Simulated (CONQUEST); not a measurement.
## Single-point calculation at one volume of an equation of state, with input and output: CaH₂O₂

CaH₂O₂ (P-3m1, 10 atoms in the cell), computed with Kohn-Sham DFT of a periodic cell, PBE, PseudoDojo NC PBE, no spin polarisation (CONQUEST 1.3).

The structure derives from an entry of the Crystallography Open Database. It belongs to a series of runs on one base structure; here: volume scaled by 0.98.

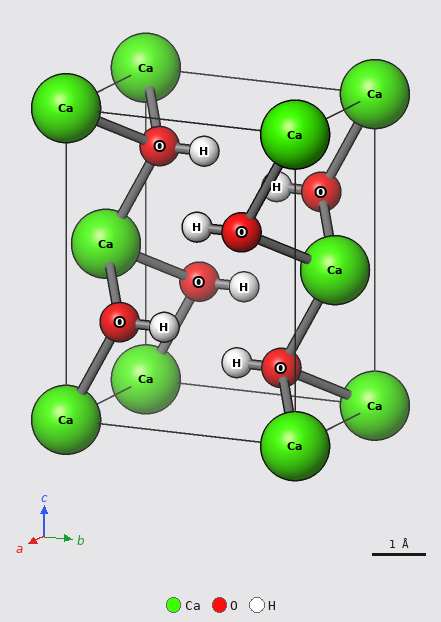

Fig. 1: The structure as given in the input (ball-and-stick view of the cell of the calculation, seen at an oblique angle). Near neighbours in the crystal (not all of them lie inside the picture): Ca has 6 O at 2.35 Å; O has 3 Ca at 2.35 Å and 1 H at 0.95 Å; H has 1 O at 0.95 Å.

**The input**
```
IO.Title CaH2O2
IO.Coordinates coords.dat
IO.FractionalAtomicCoords T
IO.Iprint 2
IO.Iprint_init 1
General.NumberOfSpecies 3
General.PseudopotentialType hamann
AtomMove.TypeOfRun static
AtomMove.FullStress T
Grid.PointsAlongX 40
Grid.PointsAlongY 60
Grid.PointsAlongZ 72
DM.SolutionMethod diagon
Diag.MPMesh T
Diag.GammaCentred T
Diag.MPMeshX 8
Diag.MPMeshY 6
Diag.MPMeshZ 5
Diag.kT 0.00183747
minE.SCTolerance 1e-6
SC.MaxIters 100
IO.AtomChargeOutput T
%block ChemicalSpeciesLabel
1 40.080 Ca
2 16.000 O
3 1.010 H
%endblock
```

Launched with:
```bash
OMP_NUM_THREADS=1 Conquest
```

**The program's output**
```
Simulation cell dimensions:     6.7367 a0 x     9.2182 a0 x    11.6683 a0

      Atomic coordinates (a0)
         Atom         X         Y         Z  Species
            1    0.0000    0.0000    0.0000        1
            2    3.3684    0.0000    5.8342        1
            3    0.0000    2.1580    3.8894        2
            4    3.3684    2.1580    9.7236        2
            5    0.0000    7.0602    7.7789        2
            6    3.3684    7.0602    1.9447        2
            7    0.0000    3.9500    3.8894        3
            8    3.3684    3.9500    9.7236        3
            9    0.0000    5.2682    7.7789        3
           10    3.3684    5.2682    1.9447        3

         Monkhorst-Pack mesh:   8 x   6 x   5 gamma-centred
        This calculation includes non-local pseudopotentials,
         with a maximum core radius of      9.72104605

    Job title: CaH2O2
    Job to be run: static calculation

    Ground state search:
      Support functions represented with PAO basis
      1:1 PAO to SF mapping
      Non-spin-polarised electrons
      Solving for the K matrix using diagonalisation
      Using Fermi-Dirac smearing

    Integration grid size:     40 x   60 x   72

    Integration grid spacing:  0.168 a0 x 0.154 a0 x 0.162 a0

    Number of species:  3
    --------------------------------------------------------
    |   #  mass (au)  Charge (e)  SF Rad (a0)  NSF  Label  |
    --------------------------------------------------------
    |   1     40.080      10.000        9.937    5  Ca     |
    |   2     16.000       6.000        5.221    4  O      |
    |   3      1.010       1.000        6.905    1  H      |
    --------------------------------------------------------
          SCF tolerance:                 0.00000100
          SCF iterations:               100

    The functional used will be GGA PBE96

           radial cut-off to be used is taken to be max PAO cut-off radius for this species:    9.721046

           greatest ang. mom. for making density from PAOs:  1

           radial cut-off to be used is taken to be max PAO cut-off radius for this species:    4.914330

           greatest ang. mom. for making density from PAOs:  1

           radial cut-off to be used is taken to be max PAO cut-off radius for this species:    6.727264

           greatest ang. mom. for making density from PAOs:  0
    Minimum blocs/proc is     2700. Maximum blocs/proc is     2700
    set_atom_dens: In set_atomic_density, electrons :      48.000000000000
 matrix_size & matrix_size_padH =           30          30

    Screened ion int: energy:    -107.818779083565 Ha

    new_SC_potl: Starting.  Tolerance:  0.10000E-05

    PulayMixSC: Starting Pulay mixing, A_up =  0.500 A_dn =  0.500
    PulayMixSC: Spin non-polarised calculation.
          Harris-Foulkes Energy            :      -146.153469834029693 Ha
          (TS=0 as O(N) or entropic contribution is negligible)
          DFT Total Energy                 :      -145.235244022423387 Ha
          Total number of electrons        :        48.000000000000306
    PulayMixSC: Pulay iteration     1 residual:              0.10375E-01
          Harris-Foulkes Energy            :      -145.625818508990562 Ha
          (TS=0 as O(N) or entropic contribution is negligible)
          DFT Total Energy                 :      -145.598060284746396 Ha
          Total number of electrons        :        48.000003270052098
    PulayMixSC: Pulay iteration     2 residual:              0.38662E-02
          Harris-Foulkes Energy            :      -145.605924237324359 Ha
          (TS=0 as O(N) or entropic contribution is negligible)
          DFT Total Energy                 :      -145.602690271963894 Ha
          Total number of electrons        :        48.000002900032676
    PulayMixSC: Pulay iteration     3 residual:              0.17214E-02
          Harris-Foulkes Energy            :      -145.603018775971350 Ha
          (TS=0 as O(N) or entropic contribution is negligible)
          DFT Total Energy                 :      -145.602998571726431 Ha
          Total number of electrons        :        48.000002274935952
    PulayMixSC: Pulay iteration     4 residual:              0.66420E-04
          Harris-Foulkes Energy            :      -145.603006541211755 Ha
          (TS=0 as O(N) or entropic contribution is negligible)
          DFT Total Energy                 :      -145.603002359920595 Ha
          Total number of electrons        :        48.000002211765100
    PulayMixSC: Pulay iteration     5 residual:              0.24791E-04
          Harris-Foulkes Energy            :      -145.603004010500001 Ha
          (TS=0 as O(N) or entropic contribution is negligible)
          DFT Total Energy                 :      -145.603003937733689 Ha
          Total number of electrons        :        48.000002199871254
    PulayMixSC: Pulay iteration     6 residual:              0.31983E-05
          Harris-Foulkes Energy            :      -145.603003964153061 Ha
          (TS=0 as O(N) or entropic contribution is negligible)
          DFT Total Energy                 :      -145.603003964034713 Ha
          Total number of electrons        :        48.000002201521532
    PulayMixSC: Pulay iteration     7 residual:              0.97093E-07
    PulayMixSC: Reached SCF tolerance of  0.97093E-07 after      7 iterations
      | Number of electrons      =        48.000002
      |* band energy as 2Tr[K.H] =       -34.148764449196378 Ha
      |  screened ion-ion energy =      -107.818779083564792 Ha
      |  Ha correction           =        -5.443394510118059 Ha
      |  XC correction           =         1.807940021208774 Ha
      |* Harris-Foulkes energy   =      -145.603003964153061 Ha
      |* DFT total energy        =      -145.603003964034713 Ha
      |  estimated accuracy      =        -0.000000000118348 Ha

    force: Forces on atoms (Ha/a0)
    force:  Atom   X              Y              Z
    force:     1  -0.0000000000  -0.0000000000   0.0000000000
    force:     2   0.0000000000  -0.0000000000  -0.0000000000
    force:     3   0.0000000000  -0.1225789316   0.0000184088
    force:     4   0.0000000000  -0.1225789316   0.0000184088
    force:     5  -0.0000000000   0.1225789316  -0.0000184088
    force:     6   0.0000000000   0.1225789316  -0.0000184088
    force:     7  -0.0000000000   0.1346127047  -0.0000002470
    force:     8   0.0000000000   0.1346127047  -0.0000002470
    force:     9  -0.0000000000  -0.1346127047   0.0000002470
    force:    10   0.0000000000  -0.1346127047   0.0000002470

    force: Maximum force :        0.13461270(Ha/a0) on atom         8 in y direction
    force: Force Residual:        0.11514543 Ha/a0
    force: Total stress:         -5.35740988     0.00000000     0.00000000 GPa
                             0.00000000   -39.16794443    -0.00222508
                             0.00000000    -0.00222520    -5.35035746
    force: Average pressure:     16.62523726 GPa

    force: Finished force
    get_E_and_F: Change in energy during last step of electronic optimisation:  0.46347E-07

    BIBLIOGRAPHY: Please consider citing the following references in the conquest.bib file

    CONQUEST:         Bowler2002pt, Miyazaki2004, Nakata2020
    Basis:            Bowler2019
    DM:               Bowler:2006xr
    Pseudopotentials: Hamann2013, Bowler2019
    XC functional:    Perdew1996
```

**File coords.dat**
```
    6.7367073873     0.0000000000     0.0000000000
    0.0000000000     9.2181582555     0.0000000000
    0.0000000000     0.0000000000    11.6683194699
10
  0.0000000000   0.0000000000   0.0000000000 1 T T T
  0.5000000000   0.0000000000   0.5000000000 1 T T T
  0.0000000000   0.2341000000   0.3333333330 2 T T T
  0.5000000000   0.2341000000   0.8333333330 2 T T T
  0.0000000000   0.7659000000   0.6666666670 2 T T T
  0.5000000000   0.7659000000   0.1666666670 2 T T T
  0.0000000000   0.4285000000   0.3333333330 3 T T T
  0.5000000000   0.4285000000   0.8333333330 3 T T T
  0.0000000000   0.5715000000   0.6666666670 3 T T T
  0.5000000000   0.5715000000   0.1666666670 3 T T T
```

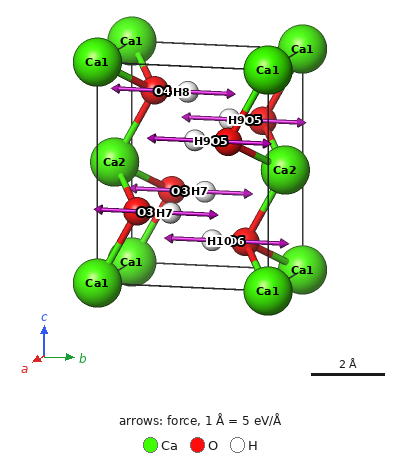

Fig. 2: Forces on the atoms as pink arrows (ball-and-stick view of the cell of the calculation, seen slightly off an axis; atoms are numbered from 1 in the order of the input). The largest act on all 4 H atoms (6.92 eV/Å); all 4 O atoms (6.30 eV/Å). The geometry is not a stationary point of this energy.

**Results in brief**

| quantity | value |
| --- | --- |
| outcome | converged |
| space group (tolerance 0.01 Å) | P-3m1 (164) |
| electrons treated | 48 |
| free energy | −3962.0596 eV |
| Fermi energy | −4.864 eV |
| gap on the k-point mesh | 2.56 eV |
| pressure | 16.63 GPa |
| largest force (length of the vector) | 6.922 eV/Å |
| hardware | 1 thread of Intel Xeon (Sapphire Rapids), 16 GiB of memory available, shared host |
| wall time | 29 s |
| peak memory | 0.53 GiB |

Points of doubt noted for this run: small atomic basis.
